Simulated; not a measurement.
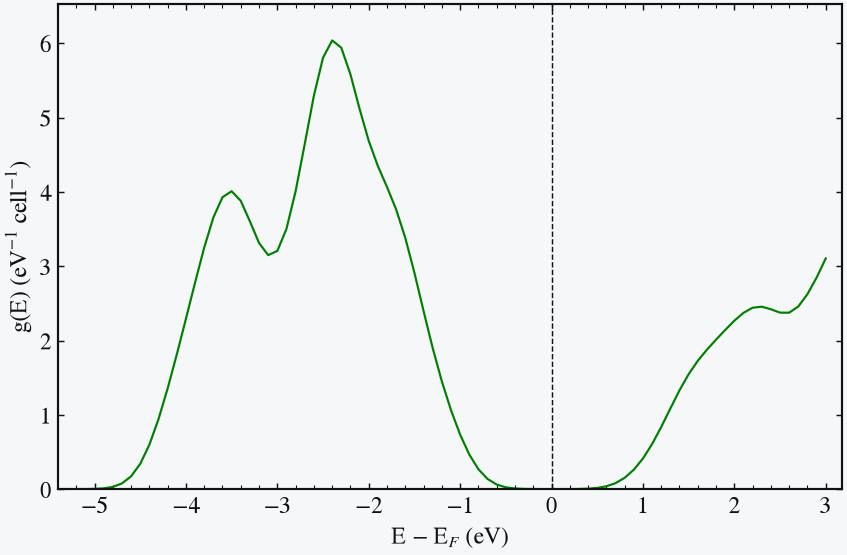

Density of states. Energies are counted from the Fermi level. The DOS curve is built from the levels of the k mesh with Gaussians 0.55 eV wide, which also blur the band edges; ripples of that width can come from the mesh.

System: NaYSe2, space group R-3m (No. 166), 4 atoms in the primitive cell, relaxed with r2SCAN.

```cif
data_structure
_symmetry_space_group_name_H-M 'R-3m:H'
_symmetry_Int_Tables_number 166
_cell_length_a 4.1329
_cell_length_b 4.1329
_cell_length_c 20.7749
_cell_angle_alpha 90.000
_cell_angle_beta 90.000
_cell_angle_gamma 120.000
_cell_volume 307.31
loop_
_atom_site_label
_atom_site_type_symbol
_atom_site_symmetry_multiplicity
_atom_site_Wyckoff_symbol
_atom_site_fract_x
_atom_site_fract_y
_atom_site_fract_z
_atom_site_occupancy
Na1 Na 3 a 0.00000 0.00000 0.00000 1
Y1 Y 3 b 0.66667 0.33333 0.83333 1
Se1 Se 6 c 0.00000 0.00000 0.75629 1
```

Computed with an electronic-structure code: PBE, built-in PAW set, no spin polarisation, no spin-orbit coupling, 8×8×8 k mesh, 420 eV cutoff.

> Is there a gap at the Fermi level, and how wide?

There is a gap; over the k points computed it is 1.86 eV (indirect; the smallest direct gap on the k mesh is 2.79 eV).

> Where is the tallest peak of the filled states in the window?

Within the window shown, the tallest peak of the filled states lies 1.5 eV under the valence-band top, at about 6 states per eV and cell.

Spin-orbit coupling is left out, which matters for Se. LDA, GGA and most meta-GGA functionals understate gaps. The cell comes from a database of computed structures, and whether it is the stable form of this composition wasn't checked.

Run time: the PBE band structure behind this (4 atoms in its input) took 4 s on 2 threads of Intel Xeon 6975P-C (Granite Rapids). Command: `dft run input.yaml --threads 2 --pin off --max-ram 2211MiB --backend cpu --events-out ev --progress --plain --runs-dir out`. The host was shared, so the time is rough. The program was a development build.
